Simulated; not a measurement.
# KRbMg14O15: what the fields show

Input file:

```
crystal:
  lattice:
    - [4.169087, 0.0, 0.0]
    - [0.0, 8.575938, 0.0]
    - [0.0, 0.0, 10.424421]
  atoms:
    - { symbol: K, position: [0.0, 0.0, 0.912829] }
    - { symbol: Rb, position: [0.0, 0.5, 0.444594] }
    - { symbol: Mg, position: [0.0, 0.5, 0.989233] }
    - { symbol: Mg, position: [0.0, 0.0, 0.476373] }
    - { symbol: Mg, position: [0.5, 0.765792, 0.997431] }
    - { symbol: Mg, position: [0.5, 0.234208, 0.997431] }
    - { symbol: Mg, position: [0.5, 0.739404, 0.571503] }
    - { symbol: Mg, position: [0.5, 0.260596, 0.571503] }
    - { symbol: Mg, position: [0.5, 0.0, 0.700956] }
    - { symbol: Mg, position: [0.5, 0.5, 0.782016] }
    - { symbol: Mg, position: [0.5, 0.0, 0.224025] }
    - { symbol: Mg, position: [0.5, 0.5, 0.178737] }
    - { symbol: Mg, position: [0.0, 0.723676, 0.771951] }
    - { symbol: Mg, position: [0.0, 0.276324, 0.771951] }
    - { symbol: Mg, position: [0.0, 0.756226, 0.187681] }
    - { symbol: Mg, position: [0.0, 0.243774, 0.187681] }
    - { symbol: O, position: [0.0, 0.5, 0.79094] }
    - { symbol: O, position: [0.0, 0.0, 0.274922] }
    - { symbol: O, position: [0.0, 0.5, 0.189891] }
    - { symbol: O, position: [0.5, 0.785983, 0.776915] }
    - { symbol: O, position: [0.5, 0.214017, 0.776915] }
    - { symbol: O, position: [0.5, 0.742115, 0.206591] }
    - { symbol: O, position: [0.5, 0.257885, 0.206591] }
    - { symbol: O, position: [0.5, 0.0, 0.032072] }
    - { symbol: O, position: [0.5, 0.5, 0.980969] }
    - { symbol: O, position: [0.5, 0.0, 0.513963] }
    - { symbol: O, position: [0.5, 0.5, 0.589199] }
    - { symbol: O, position: [0.0, 0.736095, 0.986115] }
    - { symbol: O, position: [0.0, 0.263905, 0.986115] }
    - { symbol: O, position: [0.0, 0.793905, 0.58645] }
    - { symbol: O, position: [0.0, 0.206095, 0.58645] }
basis:
  ecutwfc: 420
kpoints:
  mp_grid: { grid: [8, 4, 4] }
hamiltonian:
  xc: pbesol
scf:
  occupations: { method: gaussian, width: 0.02 }
output:
  forces: true
  stress: true
  eigenvalues: true
  populations: true
  write_density: true
  write_potential: true
  elf: true
  volumetric_format: npy
```

Run with:

```sh
dft run input.yaml --threads 4 --pin off --max-ram 7168MiB --backend cpu --events-out ev --progress --plain --runs-dir out
```

Below, planes, directions and counts refer to the conventional cell (a = 4.17 Å, b = 8.58 Å, c = 10.42 Å, α = 90.00°, β = 90.00°, γ = 90.00°).

Space group Pmm2; a structure from a database of computed crystals, not necessarily the ambient phase; computed pressure about −4 GPa in this cell.

All numbers below come from DFT PBEsol, scalar-relativistic, plane waves, PAW.

In a PAW calculation such maps are meaningful between the atoms, not at the nuclei.

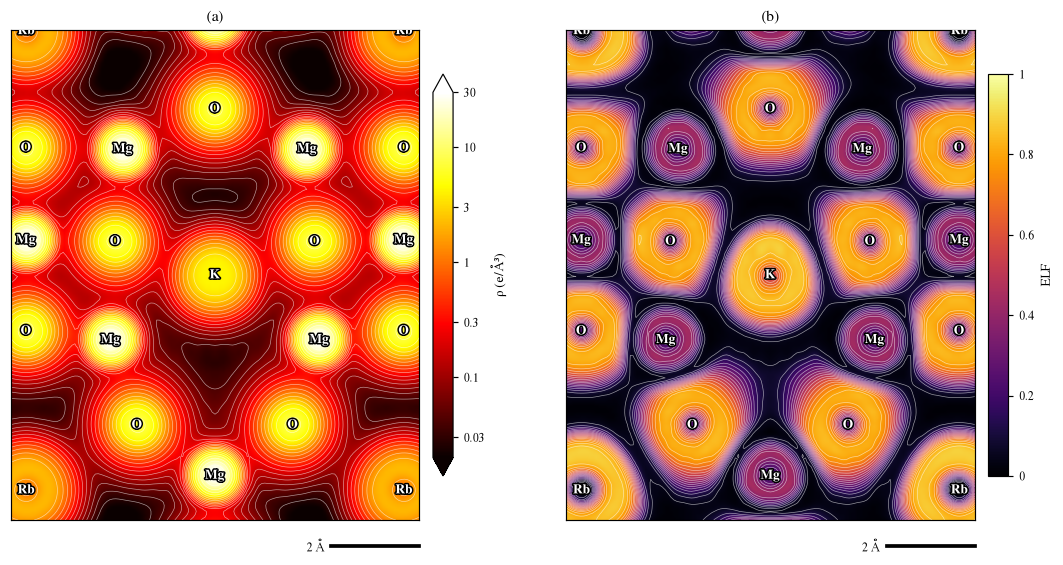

Figure 1. (a) valence pseudo-density; (b) ELF on the (100) plane of the conventional cell.

What do the fields say about this system?

- Atoms in the plane: K, Rb, Mg and O.
- Mg–O (1.93 Å): the density is about 0.51 e/Å³ at the midpoint; the ELF peaks at about 0.85 in the valence shell of O, 0.7 Å from its nucleus, and is about 0.35 at the midpoint (an ionic contact with no shared pair).
- K–O (2.39 Å): ρ at the midpoint is about 0.28 e/Å³; the ELF peaks at about 0.85 in the valence shell of O, 0.6 Å from its nucleus, and drops to about 0.05 between the two atoms (a largely ionic contact).
- Mg–O (2.03 Å): ρ is about 0.42 e/Å³ halfway; the ELF peaks at about 0.85 in the valence shell of O, 0.7 Å from its nucleus, and is about 0.35 at the midpoint: a largely ionic contact.
- Mg–O (2.07 Å): ρ at the midpoint is about 0.37 e/Å³; the ELF peaks at about 0.85 in the valence shell of O, 0.7 Å from its nucleus, and is about 0.35 at the midpoint: a largely ionic contact.
- Between the atoms the lowest density in this plane is 0.01 e/Å³.
- The features right at K and Rb lie inside the PAW spheres, where the map follows smoothed inner orbitals and isn't to be read closely.

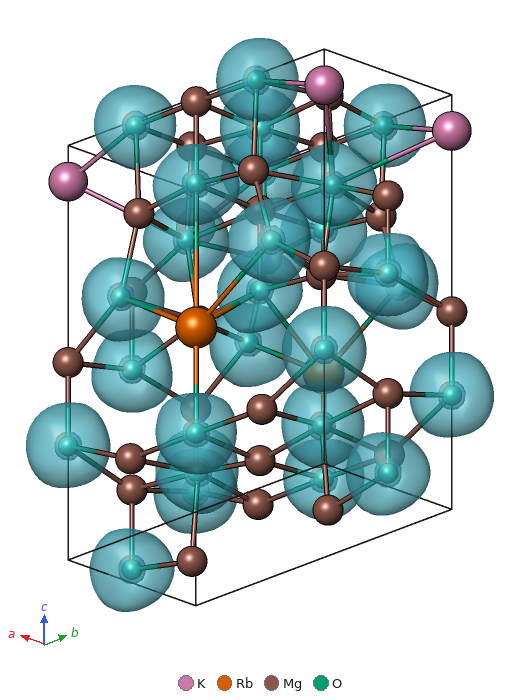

Figure 2. Isosurface of the electron localisation function at 0.65 (cyan), seen at an oblique angle. Core shells and regions of very low density are left out. Sticks mark near contacts.

Identify the bonds, lone pairs and shells in this picture.

The ELF exceeds this value in 15 regions wrapped around O (the valence shell of each), counted in one cell of 31 atoms. Any copies at cell faces, edges or corners count once.

Does the calculation make it a metal, or give it a gap?

It is gapped, with a Kohn–Sham gap of 1.9 eV on the k-point mesh (the band edges may lie off the mesh, which would make the gap smaller).

The PBEsol single point behind this (31 atoms in its input) needed 4.1 min on 4 threads of Arm Neoverse N1, with a peak memory of 2.4 GiB. The host was shared, so the time is rough. The program was a development build.
